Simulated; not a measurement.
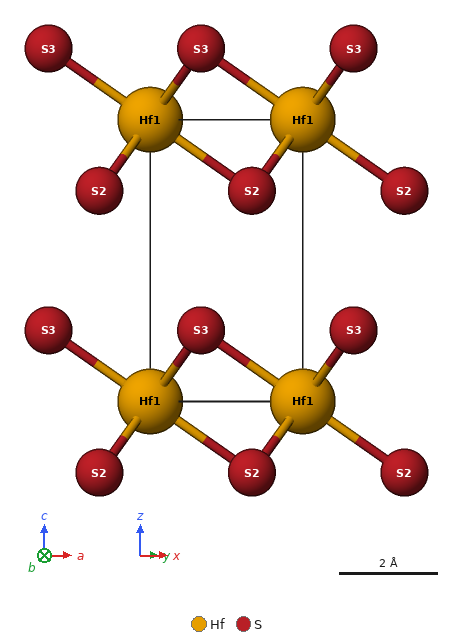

A scan of crystalline HfS2 (P-3m1): the cell is strained along z alone, with the atoms kept at their fractional coordinates. x, y and z are the Cartesian axes of the input. The picture shows the reference cell. A ball-and-stick model of the cell of the calculation, seen along the b axis.

Level of theory: DFT PBE+D3(BJ), scalar-relativistic, plane waves, PAW. Settings: plane-wave cutoff 420 eV; k-point mesh 12 × 12 × 6; occupations gaussian; smearing width 0.05 eV; no spin polarisation. Energies (free energies at the smearing named) are counted from the relaxed crystal.

Input file:
```yaml
crystal:
  lattice:
    - [3.6058628441, 0.0, 0.0]
    - [-1.8029314221, 3.1227688256, 0.0]
    - [0.0, 0.0, 5.7703877486]
  atoms:
    - { symbol: Hf, position: [0.0, 0.0, 0.0] }
    - { symbol: S, position: [0.6666666667, 0.3333333333, 0.7476059866] }
    - { symbol: S, position: [0.3333333333, 0.6666666667, 0.2523940134] }
basis:
  ecutwfc: 420
kpoints:
  mp_grid: { grid: [12, 12, 6] }
hamiltonian:
  xc: pbe
  dispersion: d3bj
scf:
  occupations: { method: gaussian, width: 0.05 }
output:
  forces: true
  stress: true
  eigenvalues: true
```

Run as
```bash
dft run input.yaml --threads 1 --pin off --max-ram 2560MiB --backend cpu --events-out ev --progress --plain --runs-dir out
```

What energies does the calculation give (the strain: −0.040, −0.030, −0.020, −0.010, 0.000, 0.010, 0.020, 0.030, 0.035, 0.040)?

```
strain  energy change (meV/atom)
−0.040                      15.9
−0.030                       8.8
−0.020                       3.9
−0.010                       1.0
 0.000                       0.0
 0.010                       1.0
 0.020                       3.8
 0.030                       8.5
 0.035                      11.5
 0.040                      15.0
```

Of the computed points the lowest is at the strain 0.00, 0.0 meV/atom. At the ends of the scan the energy is 15.9 meV/atom (−0.04) and 15.0 meV/atom (0.04). The curvature at zero strain, (1/V) d²E/dε², is about 140 GPa; it is C₃₃ with clamped ions. The distortion keeps the space group P-3m1. At the strain −0.04 the cell of the drawing goes c 5.770 → 5.540 Å.

The computed profile:

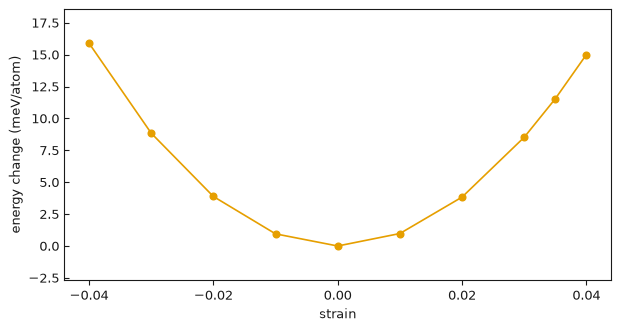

Timing: 9 of the runs behind this (PBE+D3(BJ) single point; inputs of 3 atoms) took 2 to 2.5 s of wall time each (median 2.1 s), on one thread of AMD EPYC 9R45 (Zen 5). The hosts were shared with other jobs. The program was a development build.
